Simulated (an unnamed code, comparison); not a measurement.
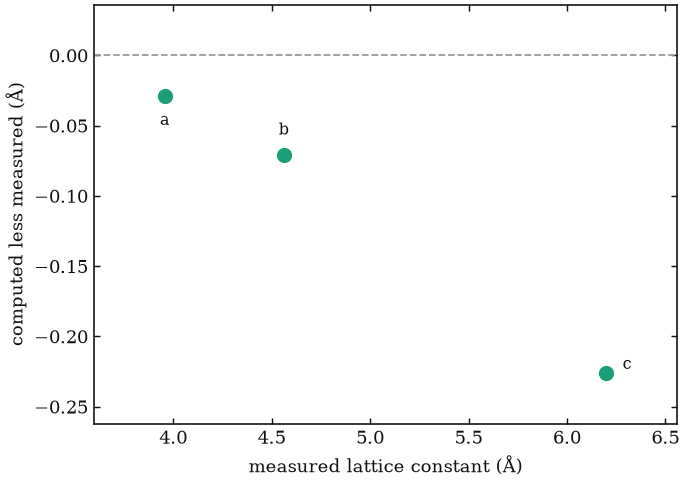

The figure shows the comparison of calculated and measured values of the lattice constant for LaNiC₂, space group Amm2 (No. 38). The deviations are plotted against the measured values.

Computed with the unnamed code: density functional and related methods for the ideal system with static nuclei, beside a published experiment.

- method: LDA
- wave cutoff: 420 eV
- k mesh: 10x12x12

The measurement: powder X-ray diffraction; powder.

Question: How well does the calculation follow the measurement?

Answer: The mean deviation, computed less measured, is −0.109 Å and the mean absolute deviation 0.109 Å; every computed value is too low.

Question: Which value is missed most?

Answer: The largest miss is that of c: 5.974 computed against 6.200 Å measured.

Note: about the measurement of a: ground crystal contains about 5% La2Ni5C3 secondary phase; measurement temperature not stated; same lattice constant in the same Amm2 setting; measured on powder, temperature not stated; about the measurement of b: ground crystal contains about 5% La2Ni5C3 secondary phase; measurement temperature not stated; same lattice constant in the same Amm2 setting; measured on powder, temperature not stated; about the measurement of c: ground crystal contains about 5% La2Ni5C3 secondary phase; measurement temperature not stated; same lattice constant in the same Amm2 setting; measured on powder, temperature not stated.

Notes kept with the whole set of runs made for this paper; some concern runs or levels that aren't shown here:
- Warning in the output of PBE, cutoff lowered to 240 eV probe on 4×6×6, PBE, cutoff lowered to 240 eV prerelax on 6×6×6, PBE, cutoff lowered to 240 eV relax on 10×12×12, PBE, cutoff lowered to 240 eV tightm on 10×12×12: Warning: basis.ecutwfc = 240 eV is below the records' recommended 420 eV, and the density's cutoff is lower with it unless basis.ecutrho_ratio is high enough to keep the records' density cutoff: compare with a run at a higher cutoff
- The PBE, cutoff lowered to 240 eV run 'relax at fixed volume' ended as timeout.
- Cells, moduli and phonons were computed without spin-orbit coupling.
- The levels marked 'coarse k mesh' or 'cutoff lowered' are unconverged on purpose, to show what the saving costs.
- The runs used are flagged as follows: more bands were taken in during the run (PBE tightm on 10×12×12, PBE, cutoff lowered to 240 eV tightm on 10×12×12); the cutoff lies below the one recommended for the datasets (PBE, cutoff lowered to 240 eV probe on 4×6×6, PBE, cutoff lowered to 240 eV prerelax on 6×6×6, PBE, cutoff lowered to 240 eV relax on 10×12×12, PBE, cutoff lowered to 240 eV tightm on 10×12×12).
- The levels differ in their occupations: smearing of 0.15 eV for PBE, coarse k mesh, PBE, cutoff lowered to 240 eV, PBE, PBEsol; smearing of 0.1 eV for LDA, PBE+D3(BJ), r2SCAN.

The computed values:

```tsv
value	computed lattice constant (Å)	measured
a	3.929	3.958
b	4.491	4.562
c	5.974	6.200
```

Wall times with 4 atoms in the input, where recorded: PBEsol single point, 3.7 s on 2 threads; PBE single point (2 runs), 2.6 to 8.2 s each on one thread; PBE cell relaxation (5 runs), 57 s to 7.9 min each on 1 to 2 threads; PBE+D3(BJ) cell relaxation, 3.4 min on 2 threads; LDA cell relaxation, 3.6 min on 2 threads; PBEsol cell relaxation (2 runs), 3.6 to 4.2 min each on 2 threads; r2SCAN cell relaxation, 6.1 min on 2 threads. They ran on various Arm Neoverse and Intel Xeon processors. Launch command of the longest: `dft run input.yaml --threads 1 --pin off --max-ram 2560MiB --backend cpu --events-out ev --progress --plain --runs-dir out`. Each time covers all that its run computed. The hosts were shared, and the unnamed code was a development build.
